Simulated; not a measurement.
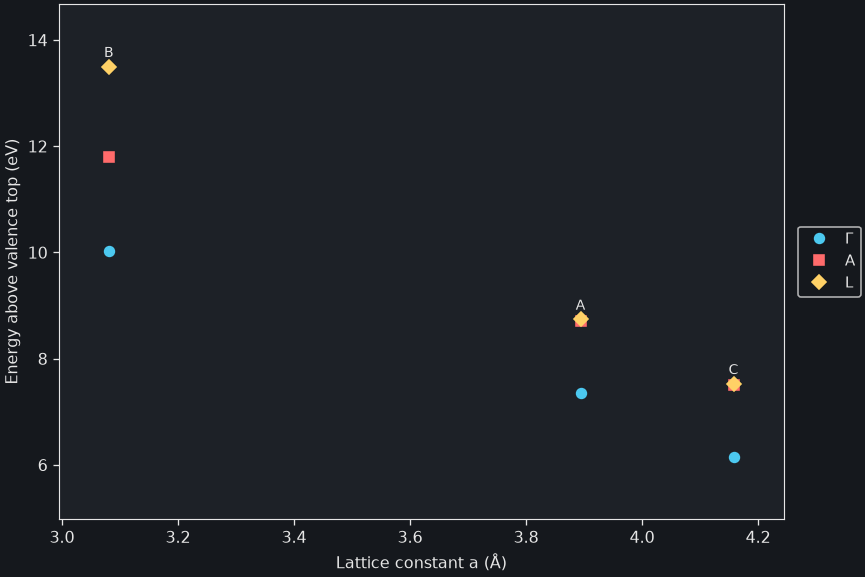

Lowest conduction level at each named k point, counted from the valence-band top at Γ, for three wurtzite crystals against the lattice constant, each in a cell relaxed with r2SCAN. All by the program with HSE06, without spin-orbit coupling, no moments; potentials: built-in PAW set.

Which letter is which compound? They are LiCl, LiBr and LiF.

Answer. A is LiCl; B is LiF; C is LiBr.

How does the value at Γ change from F to Br?

Answer. LiF 10.03, LiCl 7.35 and LiBr 6.15 eV: it falls at each step to the heavier element.

With the valence top at Γ, which of these have their lowest conduction level there too?

Answer. LiF, LiCl and LiBr (direct among these points).

```csv
compound,a (Å),k mesh,Γ (eV),A (eV),L (eV)
LiF,3.081,6×6×4,10.03,11.80,13.50
LiCl,3.894,6×6×4,7.35,8.71,8.74
LiBr,4.158,6×6×4,6.15,7.50,7.53
```

The PAW data sets were made with another functional. The usual form of LiF is rocksalt. The usual form of LiCl is rocksalt. LiBr: spin-orbit coupling is left out, which matters for Br. The usual form of LiBr is rocksalt.

Run times: 3 timed runs behind this (HSE06 single point; inputs of 4 atoms) took 16 s to 8.6 min of wall time each, on 2 to 4 threads of Arm Neoverse V1 or Intel Xeon Platinum 8259CL (Skylake/Cascade Lake), where recorded. Some hosts were shared, so the times are rough. The program was a development build.
